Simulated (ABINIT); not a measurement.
Run report: Al2O3, geometry relaxation (part 3 of 3)

Continued. System: Al2O3 (P-6m2, 5 atoms in the cell). Method: Kohn-Sham DFT of a periodic cell, PBEsol, JTH PAW PBE v2.0, no spin polarisation (ABINIT 10.8.3); cutoff 625.86 eV, 11×11×3 k-mesh, fermi-dirac of 0.05 eV. The structure derives from a Materials Project entry.

Geometry of the input (Å; fractional positions):
```
2.8843  0.0000  0.0000
-1.4422  2.4979  0.0000
0.0000  0.0000  9.3368
Al 0.0000  0.0000  0.8500
Al 0.0000  0.0000  0.1500
O  0.3333  0.6667  0.7777
O  0.6667  0.3333  0.0000
O  0.3333  0.6667  0.2223
```

The program's output, continued:
```
 Cartesian coordinates (xcart) [bohr]
  1.73490130915024E-28 -2.49978938257598E-28  1.49412820711928E+01
  1.73490130915024E-28 -7.66204462354494E-28  2.62420724982066E+00
 -6.26853647522217E-11  3.13159189518696E+00  1.36614310377545E+01
  2.71203813548281E+00  1.56579594759348E+00  0.00000000000000E+00
 -6.26853647522217E-11  3.13159189518696E+00  3.90405828325899E+00
 Reduced coordinates (xred)
  5.37690145900208E-30 -5.32165847539709E-29  8.50604375325808E-01
 -4.95712464683823E-29 -1.63112880604930E-28  1.49395624674192E-01
  3.33333333333333E-01  6.66666666666667E-01  7.77742696949034E-01
  6.66666666666667E-01  3.33333333333333E-01  0.00000000000000E+00
  3.33333333333333E-01  6.66666666666667E-01  2.22257303050965E-01
 Cartesian forces (fcart) [Ha/bohr]; max,rms= 1.11920E-03 4.86386E-04 (free atoms)
  3.52461509188398E-28  4.04121385308765E-28  1.11919546931824E-03
  2.77997810064089E-28  2.17824292792302E-28 -1.11919546931824E-03
 -4.41817948137570E-28 -6.85000078640820E-28 -7.22276643118054E-04
  4.51746441354145E-28  1.74832656061555E-28 -0.00000000000000E+00
 -6.40387812469062E-28 -1.11778255521802E-28  7.22276643118054E-04
 Gradient of E wrt nuclear positions in reduced coordinates (gred)
 -1.91177810843962E-27 -9.42425828104035E-28 -1.96592160644363E-02
 -1.50788132496646E-27 -2.69264522315439E-28  1.96592160644363E-02
  2.39645424860740E-27  2.01948391736579E-27  1.26871426615076E-02
 -2.45030715307049E-27  4.03896783473158E-28 -0.00000000000000E+00
  3.47351233786916E-27 -1.21169035041947E-27 -1.26871426615076E-02
 Scale of Primitive Cell (acell) [bohr]
  5.42407627102830E+00  5.42407627108014E+00  1.75654893210135E+01
 Real space primitive translations (rprimd) [bohr]
  5.42407627102830E+00  0.00000000000000E+00  0.00000000000000E+00
 -2.71203813560818E+00  4.69738784278045E+00  0.00000000000000E+00
  0.00000000000000E+00  0.00000000000000E+00  1.75654893210135E+01
 Unitary Cell Volume (ucvol) [Bohr^3]=  4.47550925593115E+02
 Angles (23,13,12)= [degrees]
  9.00000000000000E+01  9.00000000000000E+01  1.20000000000831E+02
 Lengths [Bohr]
  5.42407627102830E+00  5.42407627108014E+00  1.75654893210135E+01
 Stress tensor in cartesian coordinates (strten) [Ha/bohr^3]
 -5.23340763256680E-06  1.54163712679015E-14  0.00000000000000E+00
  1.54163712679015E-14 -5.23340763439325E-06  0.00000000000000E+00
  0.00000000000000E+00  0.00000000000000E+00  1.96798105918643E-06
 Total energy (etotal) [Ha]= -5.27823275391267E+01

 Difference of energy with previous step (new-old):
           Absolute (Ha)=-9.18496E-05
           Relative     =-1.74016E-06

--- Iteration: ( 4/60) Internal Cycle: (1/1)
--------------------------------------------------------------------------------

---SELF-CONSISTENT-FIELD CONVERGENCE--------------------------------------------

--- !BeginCycle
iteration_state: {dtset: 1, itime: 4, icycle: 1, }
solver: {iscf: 17, nstep: 100, nline: 4, wfoptalg: 10, }
tolerances: {tolvrs: 1.00E-09, }
...

     iter   Etot(hartree)      deltaE(h)  residm     nres2
 ETOT  1  -52.782361900499    -5.278E+01 8.988E-03 1.050E-02
 ETOT  2  -52.782337773384     2.413E-05 1.030E-07 2.286E-03
 ETOT  3  -52.782333501566     4.272E-06 3.047E-07 1.392E-04
 ETOT  4  -52.782332073420     1.428E-06 5.948E-07 4.643E-05
 ETOT  5  -52.782331719842     3.536E-07 2.264E-08 2.027E-05
 ETOT  6  -52.782331407674     3.122E-07 4.018E-08 1.216E-05
 ETOT  7  -52.782331193969     2.137E-07 1.449E-08 6.761E-06
 ETOT  8  -52.782330889332     3.046E-07 6.236E-08 2.984E-06
 ETOT  9  -52.782330821671     6.766E-08 4.822E-08 1.017E-06
 ETOT 10  -52.782330749974     7.170E-08 2.597E-08 7.171E-08
 ETOT 11  -52.782330748342     1.632E-09 1.836E-08 2.224E-07
 ETOT 12  -52.782330748369    -2.738E-11 6.297E-10 4.853E-08
 ETOT 13  -52.782330746230     2.139E-09 3.593E-09 5.639E-09
 ETOT 14  -52.782330745892     3.375E-10 9.573E-10 6.033E-10

 At SCF step   14       nres2   =  6.03E-10 < tolvrs=  1.00E-09 =>converged.

 Cartesian components of stress tensor (hartree/bohr^3)
  sigma(1 1)= -3.05542641E-06  sigma(3 2)=  0.00000000E+00
  sigma(2 2)= -3.05542641E-06  sigma(3 1)=  0.00000000E+00
  sigma(3 3)=  1.07406884E-07  sigma(2 1)=  1.54629846E-14

--- !ResultsGS
iteration_state: {dtset: 1, itime: 4, icycle: 1, }
comment   : Summary of ground state results
lattice_vectors:
- [  5.4242627,   0.0000000,   0.0000000, ]
- [ -2.7121313,   4.6975493,   0.0000000, ]
- [  0.0000000,   0.0000000,  17.5625052, ]
lattice_lengths: [   5.42426,    5.42426,   17.56251, ]
lattice_angles: [ 90.000,  90.000, 120.000, ] # degrees, (23, 13, 12)
lattice_volume:   4.4750565E+02
convergence: {deltae:  3.375E-10, res2:  6.033E-10, residm:  9.573E-10, diffor: null, }
etotal    :  -5.27823307E+01
entropy   :   0.00000000E+00
fermie    :   1.71704135E-01
cartesian_stress_tensor: # hartree/bohr^3
- [ -3.05542641E-06,   1.54629846E-14,   0.00000000E+00, ]
- [  1.54629846E-14,  -3.05542641E-06,   0.00000000E+00, ]
- [  0.00000000E+00,   0.00000000E+00,   1.07406884E-07, ]
pressure_GPa:   5.8876E-02
xred      :
- [  1.1737E-28,   3.7124E-29,   8.5068E-01, Al]
- [  2.6746E-29,  -1.1611E-28,   1.4932E-01, Al]
- [  3.3333E-01,   6.6667E-01,   7.7770E-01,  O]
- [  6.6667E-01,   3.3333E-01,   0.0000E+00,  O]
- [  3.3333E-01,   6.6667E-01,   2.2230E-01,  O]
cartesian_forces: # hartree/bohr
- [  9.92815206E-29,   2.52208936E-28,   4.95088274E-04, ]
- [  1.48922281E-28,   4.52829680E-28,  -4.95088274E-04, ]
- [  5.46048363E-28,   1.08335202E-27,  -4.04276828E-04, ]
- [  4.96407603E-29,   4.52829680E-28,  -2.16840434E-20, ]
- [ -8.43892925E-28,  -2.24122032E-27,   4.04276828E-04, ]
force_length_stats: {min:   2.16840434E-20, max:   4.95088274E-04, mean:   3.59746041E-04, }
...

 Integrated electronic density in atomic spheres:
 ------------------------------------------------
 Atom  Sphere_radius  Integrated_density
    1        1.90363          0.89361561
    2        1.90363          0.89361561
    3        1.41465          4.67221677
    4        1.41465          4.56849934
    5        1.41465          4.67221677

---OUTPUT-----------------------------------------------------------------------

 Cartesian coordinates (xcart) [bohr]
  5.35964185370533E-28  1.74389551224592E-28  1.49401210588945E+01
  4.59979143637365E-28 -5.45427190475658E-28  2.62238415670309E+00
 -6.26876592165880E-11  3.13169950360887E+00  1.36584147385025E+01
  2.71213132710984E+00  1.56584975180444E+00  0.00000000000000E+00
 -6.26876592165880E-11  3.13169950360887E+00  3.90409047709511E+00
 Reduced coordinates (xred)
  1.17370429917264E-28  3.71235173369669E-29  8.50682796986497E-01
  2.67458671581515E-29 -1.16108881635914E-28  1.49317203013503E-01
  3.33333333333333E-01  6.66666666666667E-01  7.77703099348958E-01
  6.66666666666667E-01  3.33333333333333E-01  0.00000000000000E+00
  3.33333333333333E-01  6.66666666666667E-01  2.22296900651042E-01
 Cartesian forces (fcart) [Ha/bohr]; max,rms= 4.95088E-04 2.33396E-04 (free atoms)
  9.92815206331717E-29  2.52208935719403E-28  4.95088274003518E-04
  1.48922280949757E-28  4.52829680041069E-28 -4.95088274003518E-04
  5.46048363482444E-28  1.08335201934256E-27 -4.04276827541008E-04
  4.96407603165858E-29  4.52829680039082E-28 -2.16840434497101E-20
 -8.43892925381959E-28 -2.24122031514211E-27  4.04276827541008E-04
 Gradient of E wrt nuclear positions in reduced coordinates (gred)
 -5.38529044630877E-28 -9.15499375872492E-28 -8.69499039436801E-03
 -8.07793566946316E-28 -1.72329294281881E-27  8.69499039436801E-03
 -2.96190974546982E-27 -3.60814459902688E-27  7.10011389223421E-03
 -2.69264522315439E-28 -1.99255746513425E-27  3.80826126180779E-19
  4.57749687936246E-27  8.23949438285242E-27 -7.10011389223421E-03
 Scale of Primitive Cell (acell) [bohr]
  5.42426265428237E+00  5.42426265433421E+00  1.75625052155976E+01
 Real space primitive translations (rprimd) [bohr]
  5.42426265428237E+00  0.00000000000000E+00  0.00000000000000E+00
 -2.71213132723521E+00  4.69754925541331E+00  0.00000000000000E+00
  0.00000000000000E+00  0.00000000000000E+00  1.75625052155976E+01
 Unitary Cell Volume (ucvol) [Bohr^3]=  4.47505646583173E+02
 Angles (23,13,12)= [degrees]
  9.00000000000000E+01  9.00000000000000E+01  1.20000000000831E+02
 Lengths [Bohr]
  5.42426265428237E+00  5.42426265433421E+00  1.75625052155976E+01
 Stress tensor in cartesian coordinates (strten) [Ha/bohr^3]
 -3.05542640561759E-06  1.54629845839616E-14  0.00000000000000E+00
  1.54629845839616E-14 -3.05542640744946E-06  0.00000000000000E+00
  0.00000000000000E+00  0.00000000000000E+00  1.07406884109471E-07
 Total energy (etotal) [Ha]= -5.27823307458924E+01

 Difference of energy with previous step (new-old):
           Absolute (Ha)=-3.20677E-06
           Relative     =-6.07545E-08

 At Broyd/MD step   4, gradients are converged :
  max grad (force/stress) = 4.9509E-04 < tolmxf= 5.0000E-04 ha/bohr (free atoms)

================================================================================

 ----iterations are completed or convergence reached----

 Mean square residual over all n,k,spin=   17.772E-12; max=  95.726E-11
 reduced coordinates (array xred) for    5 atoms
       0.000000000000      0.000000000000      0.850682796986
       0.000000000000     -0.000000000000      0.149317203014
       0.333333333333      0.666666666667      0.777703099349
       0.666666666667      0.333333333333      0.000000000000
       0.333333333333      0.666666666667      0.222296900651
 rms dE/dt=  4.0990E-03; max dE/dt=  8.6950E-03; dE/dt below (all hartree)
    1       0.000000000000      0.000000000000     -0.008694990394
    2       0.000000000000     -0.000000000000      0.008694990394
    3      -0.000000000000     -0.000000000000      0.007100113892
    4       0.000000000000     -0.000000000000      0.000000000000
    5       0.000000000000      0.000000000000     -0.007100113892

 cartesian coordinates (angstrom) at end:
    1      0.00000000000000     0.00000000000000     7.90597158713549
    2      0.00000000000000    -0.00000000000000     1.38770593301892
    3     -0.00000000003317     1.65722400758177     7.22772181177382
    4      1.43519809030898     0.82861200379089     0.00000000000000
    5     -0.00000000003317     1.65722400758177     2.06595570838058

 cartesian forces (hartree/bohr) at end:
    1      0.00000000000000     0.00000000000000     0.00049508827400
    2      0.00000000000000     0.00000000000000    -0.00049508827400
    3      0.00000000000000     0.00000000000000    -0.00040427682754
    4      0.00000000000000     0.00000000000000    -0.00000000000000
    5     -0.00000000000000    -0.00000000000000     0.00040427682754
 frms,max,avg= 2.3339584E-04 4.9508827E-04   0.000E+00  0.000E+00  0.000E+00 h/b

 cartesian forces (eV/Angstrom) at end:
    1      0.00000000000000     0.00000000000000     0.02545846264981
    2      0.00000000000000     0.00000000000000    -0.02545846264981
    3      0.00000000000000     0.00000000000000    -0.02078875031903
    4      0.00000000000000     0.00000000000000    -0.00000000000000
    5     -0.00000000000000    -0.00000000000000     0.02078875031903
 frms,max,avg= 1.2001697E-02 2.5458463E-02   0.000E+00  0.000E+00  0.000E+00 e/A
 length scales=  5.424262654282  5.424262654334 17.562505215598 bohr
              =  2.870396180651  2.870396180679  9.293677520154 angstroms
 Fermi (or HOMO) energy (hartree) =   0.17170   Average Vxc (hartree)=  -0.31041
 Eigenvalues (hartree) for nkpt=  32  k points:
 kpt#   1, nband= 16, wtk=  0.00275, kpt=  0.0000  0.0000  0.0000 (reduced coord)
  -0.63509   -0.59289   -0.55003   -0.13190   -0.02251    0.00121    0.00121    0.01188
   0.01188    0.03401    0.03401    0.04647    0.23280    0.33043    0.34598    0.39615
      occupation numbers for kpt#   1
   2.00000    2.00000    2.00000    2.00000    2.00000    2.00000    2.00000    2.00000
   2.00000    2.00000    2.00000    2.00000    0.00000    0.00000    0.00000    0.00000
 prteigrs : prtvol=0 or 1, do not print more k-points.

--- !EnergyTerms
iteration_state     : {dtset: 1, itime: 4, icycle: 1, }
comment             : Components of total free energy in Hartree
kinetic             :  2.50564690299023E+01
hartree             :  4.05409173359884E+01
xc                  : -1.10932386687652E+01
Ewald energy        : -1.19542668557567E+01
psp_core            :  3.47068072630355E-01
local_psp           : -1.00227270101082E+02
PAW spherical_terms :  4.54798429016770E+00
internal            : -5.27823368969150E+01
'-kT*entropy'       :  1.87990621797807E-15
total_energy        : -5.27823368969150E+01
total_energy_eV     : -1.43628055626745E+03
...

--- !EnergyTermsDC
iteration_state     : {dtset: 1, itime: 4, icycle: 1, }
comment             : '"Double-counting" decomposition of free energy'
band_energy         : -4.10268740694626E+00
Ewald energy        : -1.19542668557567E+01
psp_core            :  3.47068072630355E-01
xc_dc               : -3.77162797806659E+01
PAW spherical_terms :  6.43835224846095E-01
internal            : -5.27823307458924E+01
'-kT*entropy'       :  1.87990621797807E-15
total_energy_dc     : -5.27823307458924E+01
total_energy_dc_eV  : -1.43628038888960E+03
...

--- !EnergyTermsWithPAWCore
iteration_state     : {dtset: 1, itime: 4, icycle: 1, }
comment             : 'Components of total free energy, including PAW core contributions'
Total energy        : -7.10031962124357E+02
Total energy DC     : -7.10031955973334E+02
Total energy (eV)   : -1.93209539683576E+04
Total energy DC (eV): -1.93209538009798E+04
...

 rms coord change=  2.4663E-04   atom, delta coord (reduced):
     1        0.000000000000      0.000000000000      0.000675126986
     2        0.000000000000     -0.000000000000     -0.000675126986
     3        0.000000000000      0.000000000000      0.000020019349
     4        0.000000000000      0.000000000000      0.000000000000
     5        0.000000000000      0.000000000000     -0.000020019349

 Cartesian components of stress tensor (hartree/bohr^3)
  sigma(1 1)= -3.05542641E-06  sigma(3 2)=  0.00000000E+00
  sigma(2 2)= -3.05542641E-06  sigma(3 1)=  0.00000000E+00
  sigma(3 3)=  1.07406884E-07  sigma(2 1)=  1.54629846E-14

-Cartesian components of stress tensor (GPa)         [Pressure=  5.8876E-02 GPa]
- sigma(1 1)= -8.98937484E-02  sigma(3 2)=  0.00000000E+00
- sigma(2 2)= -8.98937485E-02  sigma(3 1)=  0.00000000E+00
- sigma(3 3)=  3.16001963E-03  sigma(2 1)=  4.54936713E-10

== END DATASET(S) ==============================================================
================================================================================

 -outvars: echo values of variables after computation  --------
            acell      5.4242626543E+00  5.4242626543E+00  1.7562505216E+01 Bohr
           etotal     -5.2782330746E+01
            fcart      9.9281520633E-29  2.5220893572E-28  4.9508827400E-04
                       1.4892228095E-28  4.5282968004E-28 -4.9508827400E-04
                       5.4604836348E-28  1.0833520193E-27 -4.0427682754E-04
                       4.9640760317E-29  4.5282968004E-28 -2.1684043450E-20
                      -8.4389292538E-28 -2.2412203151E-27  4.0427682754E-04
            rprim      1.0000000000E+00  0.0000000000E+00  0.0000000000E+00
                      -5.0000000001E-01  8.6602540378E-01  0.0000000000E+00
                       0.0000000000E+00  0.0000000000E+00  1.0000000000E+00
           strten     -3.0554264056E-06 -3.0554264074E-06  1.0740688411E-07
                       0.0000000000E+00  0.0000000000E+00  1.5462984584E-14
           xangst      2.8362003257E-28  9.2282976265E-29  7.9059715871E+00
                       2.4341048014E-28 -2.8862763921E-28  1.3877059330E+00
                      -3.3172880640E-11  1.6572240076E+00  7.2277218118E+00
                       1.4351980903E+00  8.2861200379E-01  0.0000000000E+00
                      -3.3172880640E-11  1.6572240076E+00  2.0659557084E+00
             xred      1.1737042992E-28  3.7123517337E-29  8.5068279699E-01
                       2.6745867158E-29 -1.1610888164E-28  1.4931720301E-01
                       3.3333333333E-01  6.6666666667E-01  7.7770309935E-01
                       6.6666666667E-01  3.3333333333E-01  0.0000000000E+00
                       3.3333333333E-01  6.6666666667E-01  2.2229690065E-01
 Calculation completed.
```

Trajectory as extended XYZ (Å, eV, eV/Å), 4 frames, from step=0 to step=3:
```
5
Lattice="2.8843 0.0000 0.0000 -1.4422 2.4979 0.0000 0.0000 0.0000 9.3368" Properties=species:S:1:pos:R:3:forces:R:3 step=0 energy=-1436.27347
Al    0.0000    0.0000    7.9363    0.0000   0.0000   0.1719
Al    0.0000    0.0000    1.4004    0.0000   0.0000  -0.1719
O     0.0000    1.6653    7.2610    0.0000   0.0000   0.0489
O     1.4422    0.8326    0.0000    0.0000   0.0000   0.0000
O     0.0000    1.6653    2.0757    0.0000   0.0000  -0.0489
5
Lattice="2.8783 0.0000 0.0000 -1.4392 2.4927 0.0000 0.0000 0.0000 9.3206" Properties=species:S:1:pos:R:3:forces:R:3 step=1 energy=-1436.27780
Al    0.0000    0.0000    7.9243    0.0000   0.0000   0.1494
Al    0.0000    0.0000    1.3963    0.0000   0.0000  -0.1494
O     0.0000    1.6618    7.2490    0.0000   0.0000   0.0005
O     1.4392    0.8309    0.0000    0.0000   0.0000   0.0000
O     0.0000    1.6618    2.0716    0.0000   0.0000  -0.0005
5
Lattice="2.8703 0.0000 0.0000 -1.4351 2.4858 0.0000 0.0000 0.0000 9.2953" Properties=species:S:1:pos:R:3:forces:R:3 step=2 energy=-1436.28030
Al    0.0000    0.0000    7.9066    0.0000   0.0000   0.0576
Al    0.0000    0.0000    1.3887    0.0000   0.0000  -0.0576
O     0.0000    1.6572    7.2293    0.0000   0.0000  -0.0371
O     1.4351    0.8286    0.0000    0.0000   0.0000   0.0000
O     0.0000    1.6572    2.0659    0.0000   0.0000   0.0371
5
Lattice="2.8704 0.0000 0.0000 -1.4352 2.4858 0.0000 0.0000 0.0000 9.2937" Properties=species:S:1:pos:R:3:forces:R:3 step=3 energy=-1436.28039
Al    0.0000    0.0000    7.9060    0.0000   0.0000   0.0255
Al    0.0000    0.0000    1.3877    0.0000   0.0000  -0.0255
O     0.0000    1.6572    7.2277    0.0000   0.0000  -0.0208
O     1.4352    0.8286    0.0000    0.0000   0.0000   0.0000
O     0.0000    1.6572    2.0660    0.0000   0.0000   0.0208
```

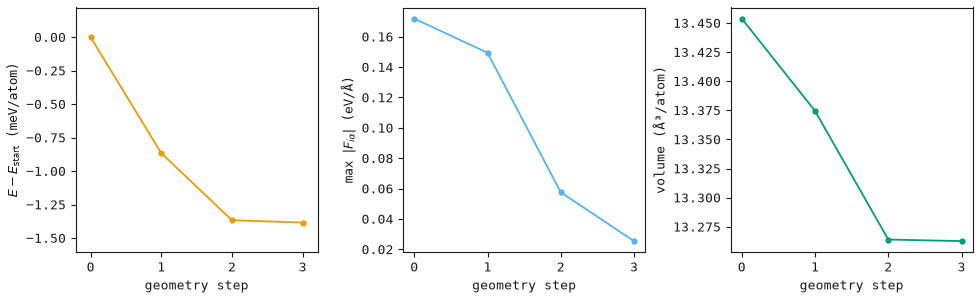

Fig. 1: Progress of the relaxation, step by step (steps are counted from 0). The largest moves relative to the cell, 0.006 Å, are those of Al1 and Al2. O stays in place. The volume changes by −1.4 %, with a = b 2.884 → 2.870 Å (−0.5 %), c 9.337 → 9.294 Å (−0.5 %). Among the contacts that change: Al1–O4 2.176 → 2.162 Å, Al1–O3 1.797 → 1.791 Å. The space group stays P-6m2 (No. 187). Over 3 geometry steps the energy falls by 1.4 meV per atom. The largest force component goes from 0.17 to 0.025 eV/Å. (Atoms are counted from 1 in the order of the input.)

Key numbers:

```tsv
quantity	value
outcome	converged
space group (tolerance 0.01 Å)	P-6m2 (187)
electrons treated	24
free energy	−1436.2804 eV
Fermi energy	4.672 eV
gap on the k-point mesh	4.82 eV
pressure	0.06 GPa
final volume	66.31 Å³
largest force (length of the vector) at the end	0.025 eV/Å
final cell	a = 2.870 Å, b = 2.870 Å, c = 9.294 Å, α = 90.00°, β = 90.00°, γ = 120.00°
wall time	5.2 min
peak memory	0.16 GiB
```

Hardware used: one thread of Arm Neoverse V2. The host was shared with other jobs.
